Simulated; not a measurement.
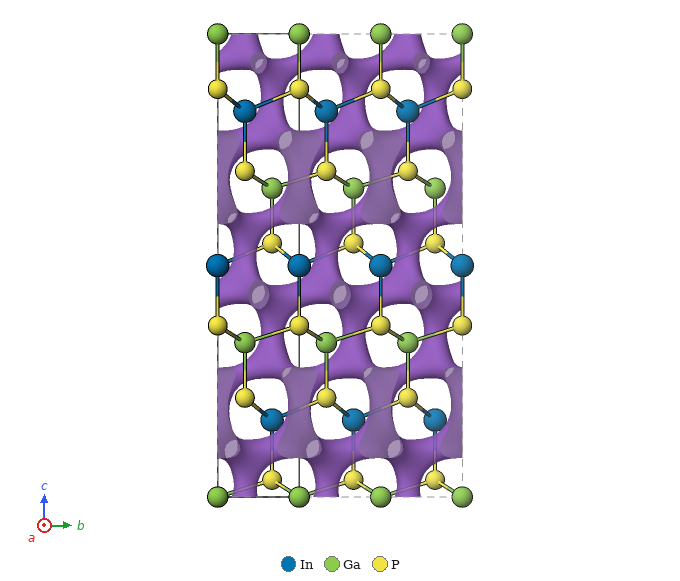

Crystal voids of InGaP2 (R3m, No. 160): the purple surface encloses the regions where the procrystal electron density, the sum of the densities of spherically averaged neutral Hartree-Fock atoms, is below 0.01 e/bohr³ (3×3×1 cells, view along the a axis). No self-consistent density enters. Pale faces close the region where the drawn box cuts it. From Rb on the atoms have core potentials, so only their outer electrons count. The usual level for crystal voids is 0.002 e/bohr³; this crystal has almost no region below it, so a higher level is used, which marks the interstitial space of lowest density.

The cell is taken from coordinates from a relaxation with DFT, r2SCAN, plane waves, PAW.

```
CELL_PARAMETERS angstrom
4.01485 0.00000 0.00000
-2.00742 3.47696 0.00000
0.00000 0.00000 19.75457
ATOMIC_POSITIONS crystal
In 0.33333 0.66667 0.16609
Ga 0.66667 0.33333 0.33311
P 0.66667 0.33333 0.21401
P 0.33333 0.66667 0.03679
In 0.00000 0.00000 0.49942
Ga 0.33333 0.66667 0.66645
P 0.33333 0.66667 0.54734
P 0.00000 0.00000 0.37012
In 0.66667 0.33333 0.83275
Ga 0.00000 0.00000 0.99978
P 0.00000 0.00000 0.88068
P 0.66667 0.33333 0.70346
```

Q: What share of the cell is void by this measure?

A: The voids take about 19 % of the cell (52 Å³ of 275.8 Å³) and are bounded by about 150 Å² of surface per cell.

Q: Are the voids connected in the whole crystal?

A: Where they connect, they form a three-dimensional network.

Q: How low does the density fall, and where?

A: To about 0.0055 e/bohr³ near 0.00, 0.00, 0.75 (fractional), 2.5 Å from the nearest nucleus.

Q: At what density do the voids first join through the crystal?

A: At about 0.007 e/bohr³, as a two-dimensional network in layers parallel to (001).

The r2SCAN relaxation behind this (4 atoms in its input) took 74 s of wall time on 2 threads of Arm Neoverse N1, with a peak memory of 0.56 GiB. Launch command: `dft run input.yaml --threads 2 --pin off --max-ram 2211MiB --backend cpu --events-out ev --progress --plain --runs-dir out`. The host was shared, so the time is rough. The program was a development build.
